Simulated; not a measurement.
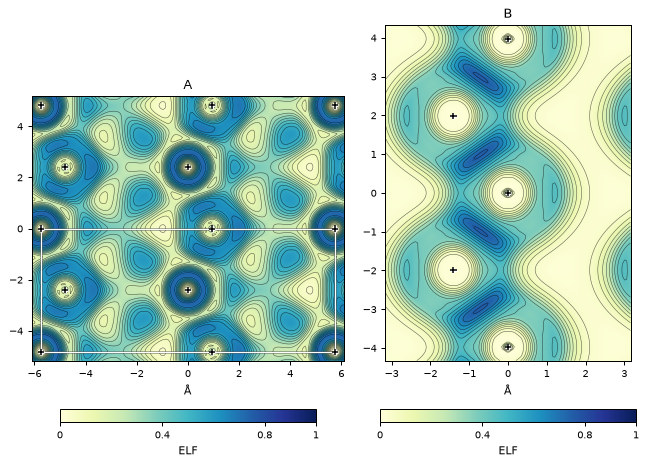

The ELF of 2 systems, each on a plane through atoms (crosses mark nuclei in the plane).

Level of theory: DFT LDA, scalar-relativistic, plane waves, PAW.

System 1: TaAs, the (110) plane of the conventional cell. Space group I4₁md; a cell that goes back to a database of computed crystals (as listed there, or changed since), not necessarily the ambient phase.

```
Ta As
1.0
     3.40525    0.00000    0.00000
     0.00000    3.40525    0.00000
     0.00000    0.00000   11.50913
Ta As
4 4
Cartesian
  1.7026 0.0000 2.8808
  0.0000 1.7026 8.6354
  1.7026 1.7026 0.0036
  0.0000 0.0000 5.7581
  0.0000 1.7026 3.8244
  1.7026 0.0000 9.5789
  0.0000 0.0000 0.9471
  1.7026 1.7026 6.7016
```

System 2: Ge, the (110) plane of the conventional cell. Space group Fd-3m.

> Which map belongs to which system?

Panel A is system 1, TaAs: the plane holds Ta and As. Ta–As (2.59 Å): the ELF is about 0.40 at the midpoint. Panel B is system 2, Ge: the plane holds Ge. Ge–Ge (2.43 Å): the ELF peaks at about 0.75 between the atoms.

Of two timed runs behind this (LDA cell relaxation; inputs of 2 to 4 atoms), the shorter needed 23 s of wall time and the longer 5.9 min, on 1 to 2 threads of Arm Neoverse V1 or Arm Neoverse V2. The hosts were shared with other jobs. The program was a development build.
